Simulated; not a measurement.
## Single-point calculation of NiSi (part 2 of 2)

NiSi (slab, 16 atoms in the cell); DFT PBE, scalar-relativistic, plane waves, PAW, no spin polarisation; cutoff 420 eV, 11×8×1 k-mesh, Gaussian smearing of 0.1 eV. The structure derives from an entry of the Crystallography Open Database. It belongs to a series of runs on one base structure; here: (1 0 0) slab cut from the bulk.

Geometry of the input (Å; fractional positions):
```
3.2583  0.0000  0.0000
0.0000  4.7094  0.0000
0.0000  0.0000  25.6935
Si 0.5000  0.1568  0.2919
Ni 0.5000  0.6577  0.2919
Si 0.0000  0.8432  0.3514
Ni 0.0000  0.3423  0.3514
Si 0.5000  0.1568  0.4108
Ni 0.5000  0.6577  0.4108
Si 0.0000  0.8432  0.4703
Ni 0.0000  0.3423  0.4703
Si 0.5000  0.1568  0.5297
Ni 0.5000  0.6577  0.5297
Si 0.0000  0.8432  0.5892
Ni 0.0000  0.3423  0.5892
Si 0.5000  0.1568  0.6486
Ni 0.5000  0.6577  0.6486
Si 0.0000  0.8432  0.7081
Ni 0.0000  0.3423  0.7081
```

Output, continued
```
  k-point 0: bands = ["-98.9558", "-98.9519", "-98.9400", "-98.9400", "-98.8747", "-98.8747", "-98.1519", "-98.1519", "-59.4730", "-59.4631", "-59.4535", "-59.4502", "-59.4074", "-59.4074", "-59.3481", "-59.3351", "-59.3220", "-59.3189", "-59.2885", "-59.2797", "-59.2622", "-59.2584", "-59.2223", "-59.2223", "-59.2049", "-59.2049", "-58.8318", "-58.8318", "-58.5127", "-58.5127", "-58.3461", "-58.3461", "-8.5724", "-7.8474", "-6.7430", "-5.3424", "-3.7623", "-2.9039", "-2.3965", "-2.3908", "-1.2392", "-0.6551", "-0.4450", "-0.1619", "0.1925", "0.6746", "0.7051", "0.9735", "1.4428", "1.4511", "1.5510", "1.5690", "1.6025", "1.7324", "1.7945", "1.7964", "1.9266", "1.9376", "2.0333", "2.1562", "2.1998", "2.2129", "2.3048", "2.3662", "2.4115", "2.4422", "2.5502", "2.6196", "2.6712", "2.6731", "2.7050", "2.8157", "2.9020", "2.9113", "2.9615", "3.0048", "3.0286", "3.0525", "3.1928", "3.2862", "3.4170", "3.4950", "3.5953", "3.6284", "3.6365", "3.6384", "3.7949", "4.4636", "4.6679", "5.2554", "5.6189", "6.7173", "6.7376", "6.7504", "7.5526", "7.6512", "8.0487", "8.2312", "8.5870", "8.9046", "9.2271", "9.2977", "9.4675", "9.6551", "9.9927", "10.4792"]
  k-point 1: bands = ["-98.9558", "-98.9519", "-98.9400", "-98.9400", "-98.8747", "-98.8747", "-98.1519", "-98.1519", "-59.4730", "-59.4631", "-59.4535", "-59.4503", "-59.4074", "-59.4074", "-59.3480", "-59.3351", "-59.3220", "-59.3189", "-59.2885", "-59.2796", "-59.2622", "-59.2584", "-59.2223", "-59.2223", "-59.2049", "-59.2049", "-58.8318", "-58.8318", "-58.5127", "-58.5127", "-58.3461", "-58.3461", "-8.4899", "-7.7670", "-6.6654", "-5.2681", "-3.6969", "-3.3928", "-2.7928", "-2.4525", "-1.0197", "-0.8694", "-0.6605", "-0.2823", "0.4591", "0.5933", "0.6811", "1.0266", "1.3562", "1.3801", "1.3891", "1.5388", "1.5407", "1.6647", "1.7743", "1.7863", "1.8672", "2.0120", "2.1197", "2.1537", "2.2723", "2.2864", "2.3416", "2.4000", "2.4067", "2.4613", "2.5506", "2.5627", "2.6582", "2.6885", "2.7742", "2.7882", "2.8725", "2.9114", "3.0027", "3.0138", "3.0613", "3.0634", "3.2554", "3.3334", "3.3834", "3.5274", "3.5514", "3.6389", "3.7921", "4.0706", "4.1276", "4.6164", "4.8250", "5.4179", "5.7374", "6.7538", "6.8330", "6.8758", "7.5193", "7.8830", "8.1052", "8.1566", "8.6919", "8.9849", "9.2028", "9.4124", "9.5106", "9.8073", "9.9167", "10.0848"]
  k-point 2: bands = ["-98.9558", "-98.9518", "-98.9400", "-98.9400", "-98.8747", "-98.8747", "-98.1518", "-98.1518", "-59.4729", "-59.4631", "-59.4536", "-59.4505", "-59.4075", "-59.4075", "-59.3480", "-59.3351", "-59.3220", "-59.3190", "-59.2885", "-59.2796", "-59.2622", "-59.2584", "-59.2223", "-59.2223", "-59.2049", "-59.2049", "-58.8319", "-58.8319", "-58.5127", "-58.5127", "-58.3461", "-58.3461", "-8.2604", "-7.5445", "-6.4514", "-5.0646", "-4.2718", "-3.6199", "-3.4847", "-2.7744", "-1.3481", "-1.0911", "-0.5397", "-0.3180", "0.1925", "0.6077", "0.7593", "1.0504", "1.1960", "1.2549", "1.2652", "1.4128", "1.4317", "1.5454", "1.6708", "1.7428", "1.8418", "1.9971", "2.1682", "2.2183", "2.2939", "2.3108", "2.3889", "2.3942", "2.4517", "2.4577", "2.5159", "2.5514", "2.5629", "2.6794", "2.7424", "2.7495", "2.8554", "2.8783", "3.0600", "3.0785", "3.0940", "3.1424", "3.3552", "3.5864", "3.5865", "3.6267", "3.6477", "3.8697", "4.2191", "4.5197", "4.9335", "5.1229", "5.2765", "5.8738", "6.0731", "6.9697", "7.0625", "7.1436", "7.7332", "7.9476", "8.2560", "8.5198", "8.7885", "9.0179", "9.1275", "9.5013", "9.6199", "9.6460", "9.7807", "9.8418"]
  k-point 29: bands = ["-98.9536", "-98.9531", "-98.9401", "-98.9401", "-98.8746", "-98.8746", "-98.1517", "-98.1517", "-59.4661", "-59.4641", "-59.4550", "-59.4546", "-59.4085", "-59.4085", "-59.3439", "-59.3423", "-59.3297", "-59.3290", "-59.2795", "-59.2781", "-59.2639", "-59.2636", "-59.2248", "-59.2247", "-59.2049", "-59.2049", "-58.8317", "-58.8317", "-58.5167", "-58.5167", "-58.3458", "-58.3458", "-5.2275", "-4.5814", "-4.2287", "-3.6732", "-3.5676", "-2.7728", "-2.5072", "-2.3850", "-2.0361", "-1.7471", "-1.4851", "-1.1516", "-0.9863", "-0.8958", "-0.5343", "-0.4907", "0.4043", "0.7324", "0.7882", "1.1392", "1.1817", "1.2713", "1.2957", "1.3704", "1.4509", "1.4972", "1.7137", "1.7301", "1.8594", "1.8744", "2.1763", "2.2417", "2.3081", "2.3748", "2.3954", "2.5171", "2.6554", "2.6724", "2.9836", "2.9898", "3.0899", "3.0941", "3.1592", "3.1682", "3.2025", "3.2344", "3.3325", "3.3649", "3.4788", "3.4918", "3.5439", "3.6015", "3.8490", "3.8597", "4.2123", "4.2317", "4.7641", "4.8187", "5.1145", "5.2713", "5.5012", "5.9391", "6.2482", "6.6538", "6.9433", "7.5939", "7.9340", "8.3362", "8.8310", "9.2506", "9.7059", "10.1274", "10.4519", "10.7072"]
```

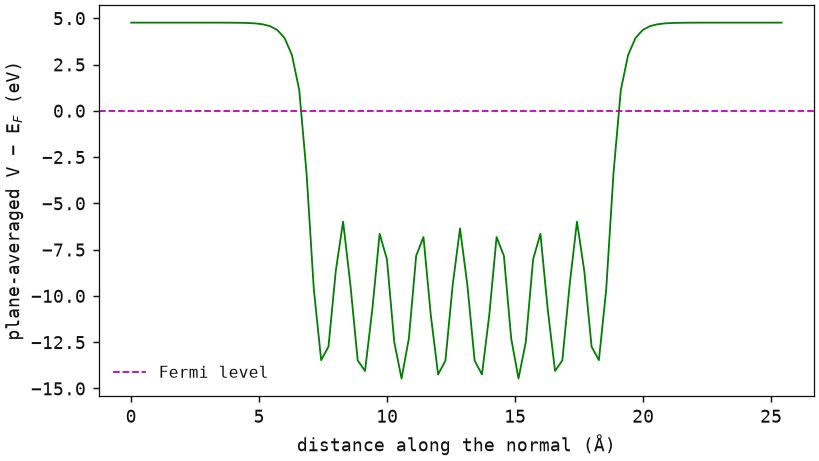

*Plane average of the electrostatic potential energy of an electron across the cell, from the Fermi level.*

The vacuum level lies 4.76 eV above the Fermi level.

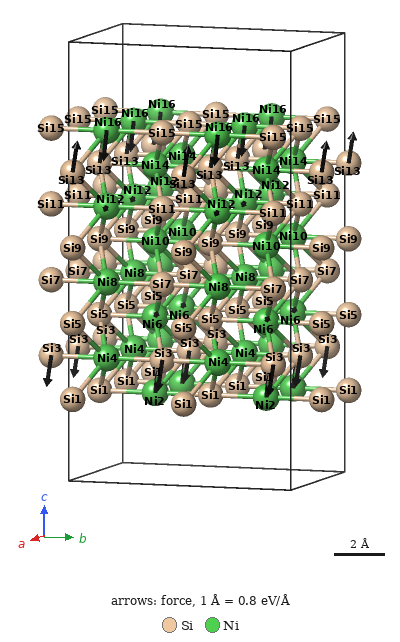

*Forces on the atoms as black arrows (ball-and-stick view of the 2 × 2 repeat of the cell, with the vacuum cut short, seen slightly off an axis; bonded neighbours outside the cell are drawn too; atoms are numbered from 1 in the order of the input); the smallest are left out.*

The largest act on Si3, Si13 (1.04 eV/Å); Ni2, Ni16 (1.02 eV/Å). The geometry is not a stationary point of this energy.

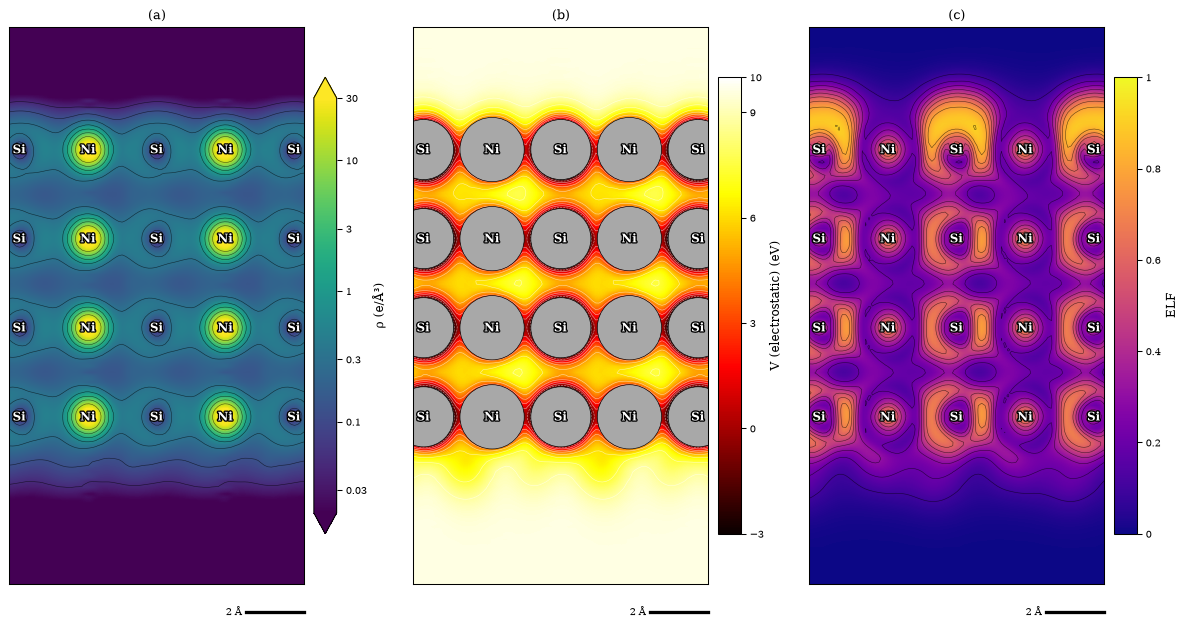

*(a) valence electron density; (b) electrostatic potential (local pseudopotential plus Hartree) felt by an electron; (c) ELF on the (100) plane of the calculation cell, a cut from vacuum to vacuum. Grey discs, where drawn, cover atomic cores.*

The section cuts through Si and Ni sites. Si–Ni (2.36 Å): ρ is about 0.41 e/Å³ halfway; the ELF is about 0.45 at the midpoint. The density dies away to nearly zero in the vacuum. The strong features right at Ni lie inside the PAW spheres (semicore, d or f shells) and say nothing about bonding. In a PAW calculation such maps are meaningful between the atoms, not at the nuclei.

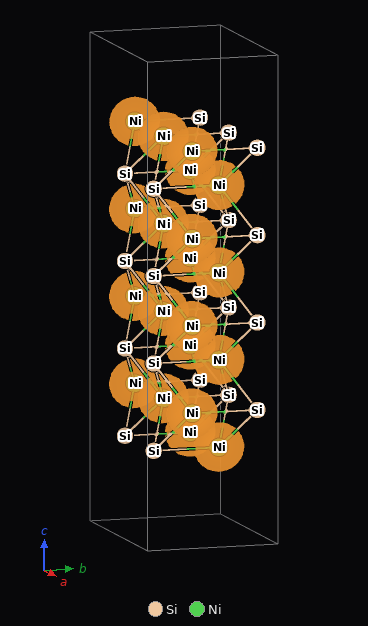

*Isosurface of the valence pseudo-density at 0.8 e/Å³ (orange), seen slightly off an axis. Sticks mark near contacts.*

At this value the density breaks into separate islands; it holds about 70 % of the electrons treated as valence (semicore included). It is pinched off along the Si–Ni (2.35 Å) and Si–Ni (2.40 Å) contacts. On the grid the lowest density along these lines, outside the cores, is 0.47 e/Å³ (Si–Ni, 2.35 Å) and 0.41 e/Å³ (Si–Ni, 2.40 Å).

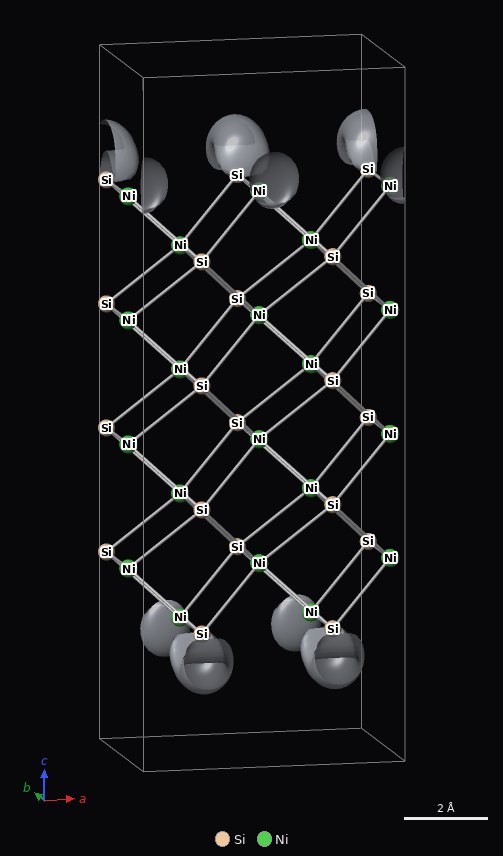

*Isosurface of the electron localisation function at 0.8 (grey), seen slightly off an axis. Only the valence region is drawn (cores and ρ < 0.01 e/Å³ removed). Sticks mark near contacts.*

Along the contacts the grid gives the following. Si–Ni (2.35 Å): the ELF is about 0.50 at the midpoint. Si–Ni (2.40 Å): the ELF is about 0.50 at the midpoint.

Cost: the PBE single point behind this (16 atoms in its input) took 1.9 min of wall time on 2 threads of Arm Neoverse V2, with a peak memory of 1.2 GiB. The command was `dft run input.yaml --threads 2 --pin off --max-ram 5120MiB --backend cpu --events-out ev --progress --plain --runs-dir out`. The host was shared, and the program was a development build.
